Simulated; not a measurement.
```cif
data_structure
_symmetry_space_group_name_H-M 'P 1'
_symmetry_Int_Tables_number 1
_cell_length_a 3.0918
_cell_length_b 3.0918
_cell_length_c 3.2578
_cell_angle_alpha 90.000
_cell_angle_beta 90.000
_cell_angle_gamma 120.000
_cell_volume 26.97
loop_
_atom_site_label
_atom_site_type_symbol
_atom_site_fract_x
_atom_site_fract_y
_atom_site_fract_z
_atom_site_occupancy
B1 B 0.33333 0.66667 0.50000 1
B2 B 0.66667 0.33333 0.50000 1
W1 W 0.00000 0.00000 0.00000 1
```

Space group P6/mmm; computed pressure about −6 GPa in this cell.

Theory: DFT PBE, scalar-relativistic, plane waves, PAW.

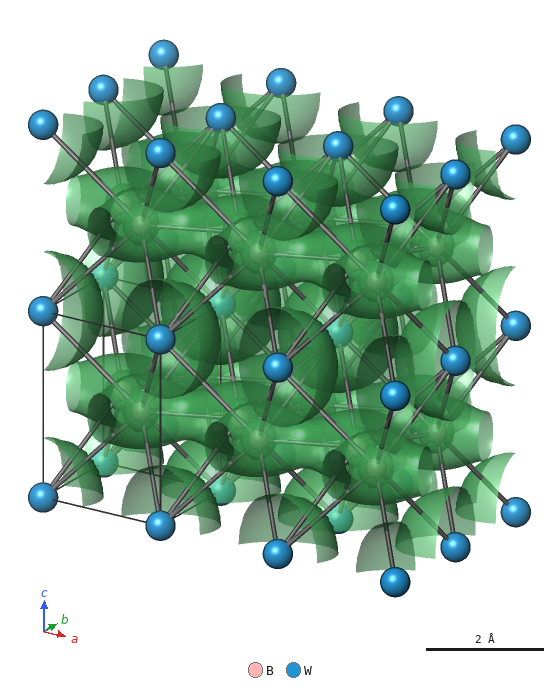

B$_{2}$W. Isosurface of the valence electron density at 0.6 e/Å³ (green), seen slightly off an axis. Sticks mark near contacts.

Question: Which contacts does the surface bridge?

Answer: At this value the density is joined into sheets; it holds about 65 % of the electrons treated as valence (semicore included). It bridges the sampled B–B (1.79 Å) contacts, where the density stays above the isovalue. It is pinched off along the sampled B–W (2.42 Å) contacts. On the grid the lowest density along these lines, outside the cores, is 0.75 e/Å³ (B–B, 1.79 Å) and 0.42 e/Å³ (B–W, 2.42 Å).

Question: Metal or insulator at this level of theory?

Answer: It has no gap at the Fermi level at this level of theory.

Time and hardware: a run of the PBE cell relaxation behind this (3 atoms in its input) needed 3.2 s of wall time on 2 threads of Intel Xeon 6975P-C (Granite Rapids), with a peak memory of 0.38 GiB. Launch command: `dft run input.yaml --threads 2 --pin off --max-ram 5120MiB --backend cpu --events-out ev --progress --plain --runs-dir out`. The host was shared with other jobs. The program was a development build.
